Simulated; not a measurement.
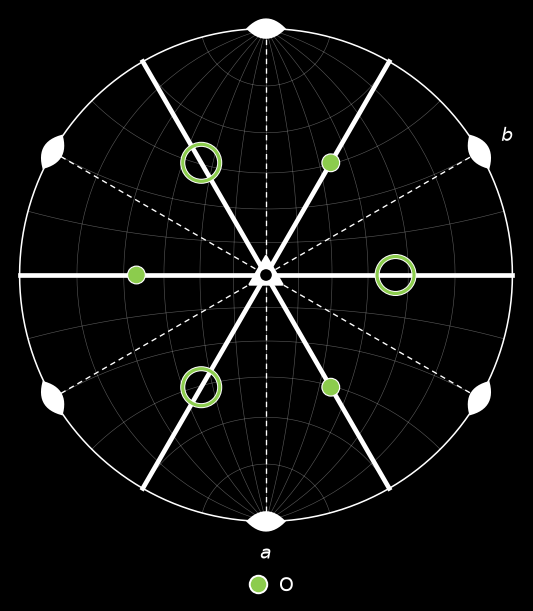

For KErO2, a calculation's input that goes back to an entry of the Crystallography Open Database (an earlier step may have relaxed or displaced it): directions from one erbium atom at (2/3, 1/3, 5/6) to its bonded neighbours, in stereographic projection down c (filled: above the plane of the page or in it, open: below). The drawing is computed from the coordinates (standard cell, symmetry found to 0.002 Å).

Neighbours are counted up to 3.08 Å for O; other elements are left out. The symmetry elements of the site are drawn in: heavy lines are mirror planes (a heavy rim: a mirror in the plane of the page); lens, triangle, square and hexagon are 2-, 3-, 4- and 6-fold axes, a lens in an open square is −4, a triangle in an open hexagon −6; thin dashed diameters join the ends of axes that lie in the page; a small open circle marks inversion.

```
CELL_PARAMETERS angstrom
3.43000 0.00000 0.00000
-1.71500 2.97047 0.00000
0.00000 0.00000 18.57999
ATOMIC_POSITIONS crystal
K 0.00000 0.00000 0.00000
Er 0.66667 0.33333 0.83333
O 0.33333 0.66667 0.90667
O 0.00000 0.00000 0.76000
K 0.66667 0.33333 0.33333
Er 0.33333 0.66667 0.16667
O 0.00000 0.00000 0.24000
O 0.66667 0.33333 0.09333
K 0.33333 0.66667 0.66667
Er 0.00000 0.00000 0.50000
O 0.66667 0.33333 0.57333
O 0.33333 0.66667 0.42667
```

How many neighbours are there, and at what angles?

Answer. 6: 6 O at 2.40 Å. Angles between bonds: 89° (6×), 91° (6×), 180° (3×).

What is the site's symmetry in the crystal?

Answer. Point group -3m (D3d), order 12: one threefold axis, three twofold axes, three mirror planes, an inversion centre. In R-3m (No. 166, hexagonal axes) this is Wyckoff position 3b.

Time and hardware: the run behind this (4 atoms in its input) took 7.8 min of wall time on one thread (processor not recorded). The program was a development build.
